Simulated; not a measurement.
MnS2

```
CELL_PARAMETERS angstrom
6.09700 0.00000 0.00000
0.00000 0.00000 -12.19400
0.00000 6.09700 0.00000
ATOMIC_POSITIONS crystal
Mn 0.00000 0.62500 0.00000
Mn 0.00000 0.12500 0.00000
Mn 0.50000 0.37500 0.00000
Mn 0.50000 0.87500 0.00000
Mn 0.50000 0.62500 0.50000
Mn 0.50000 0.12500 0.50000
Mn 0.00000 0.37500 0.50000
Mn 0.00000 0.87500 0.50000
S 0.40120 0.42440 0.40120
S 0.40120 0.92440 0.40120
S 0.09880 0.17440 0.59880
S 0.09880 0.67440 0.59880
S 0.90120 0.32560 0.09880
S 0.90120 0.82560 0.09880
S 0.59880 0.57560 0.90120
S 0.59880 0.07560 0.90120
S 0.59880 0.32560 0.59880
S 0.59880 0.82560 0.59880
S 0.90120 0.57560 0.40120
S 0.90120 0.07560 0.40120
S 0.09880 0.42440 0.90120
S 0.09880 0.92440 0.90120
S 0.40120 0.17440 0.09880
S 0.40120 0.67440 0.09880
```

Space group Pa-3; computed pressure about 3 GPa in this cell; Hubbard U of 4 eV on Mn d only; spin-polarised.

Theory: DFT PBE+U, scalar-relativistic, plane waves, PAW.

In a PAW calculation such maps are meaningful between the atoms, not at the nuclei.

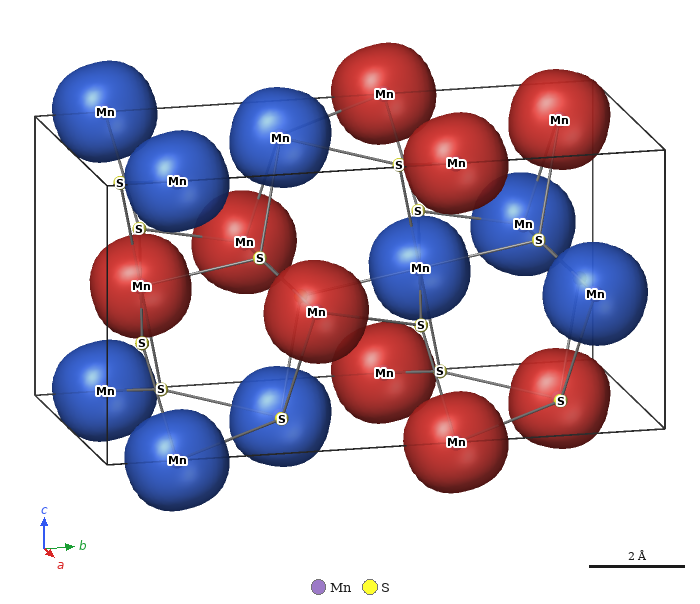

Figure 1. Isosurfaces of the magnetisation density (up minus down) at +0.1 (red) and −0.1 e/Å³ (blue), seen slightly off an axis. Sticks mark near contacts.

Question: Where is the spin, and how is it ordered?

Answer: The spin density sits on Mn: +4.4 μB (×4) and −4.4 μB (×4) in one cell of 24 atoms: antiferromagnetic in this solution, which needn't be the ground state, with some nearest magnetic neighbours parallel and some opposed. The cell of the calculation (24 atoms) carries 0.0 μB of net spin moment.

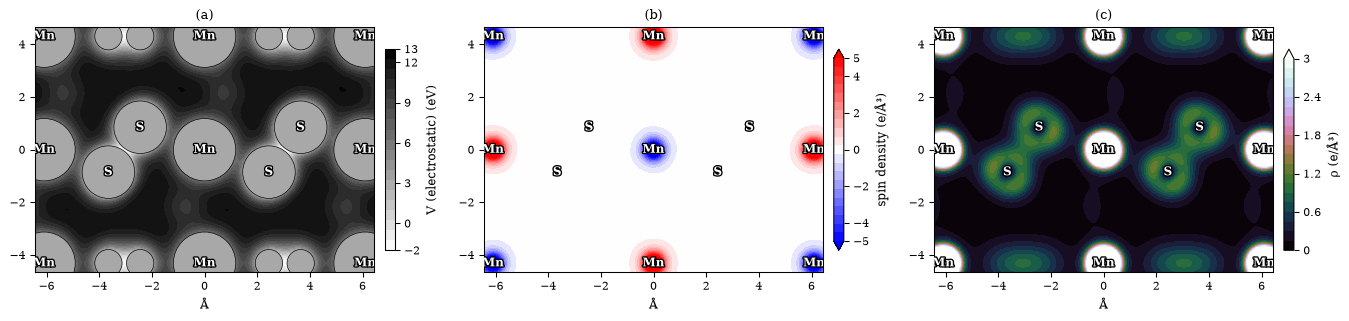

Figure 2. (a) electrostatic potential energy of an electron; (b) spin density (up minus down); (c) valence pseudo-density on the (101̄) plane of the cell of the magnetic structure. Grey discs cover the atomic cores in the potential map.

Question: Read the bonding off the picture.

Answer: Atoms in the plane: Mn and S. Atoms just off the plane (S, 0.9 Å away) can leave unmarked features too. S–S (2.09 Å): the density is about 0.94 e/Å³ at the midpoint. Mn–S (2.59 Å): ρ is about 0.34 e/Å³ halfway. Between the atoms the lowest density in this plane is 0.03 e/Å³.

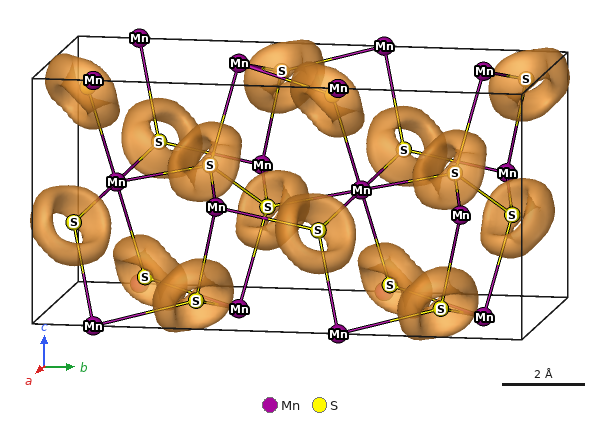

Figure 3. Isosurface of the ELF at 0.85 (orange), seen slightly off an axis. Only the valence region is drawn (cores and ρ < 0.01 e/Å³ removed). Sticks mark near contacts.

Question: Identify the bonds, lone pairs and shells in this picture.

Answer: At this value the surface marks out 16 regions wrapped around S (the valence shell of each), counted in one cell of 24 atoms. Regions shared between cells count once. Along the contacts the grid gives the following. S–S (2.09 Å): the ELF peaks at about 0.80 between the atoms (a shared electron pair). Mn–S (2.59 Å): the ELF peaks at about 0.95 in the valence shell of S, 0.8 Å from its nucleus, and is about 0.50 at the midpoint.

Question: Metal or insulator at this level of theory?

Answer: It is gapped, with a Kohn–Sham gap of 1.5 eV on the k-point mesh (the band edges may lie off the mesh, which would make the gap smaller).

Run time: the PBE+U single point behind this (24 atoms in its input) needed 34 s of wall time on 8 threads of Arm Neoverse V2, with a peak memory of 3.9 GiB. The command was `dft run input.yaml --threads 8 --pin off --max-ram 16384MiB --backend cpu --events-out ev --progress --plain --runs-dir out`. The host was shared with other jobs. The program was a development build.
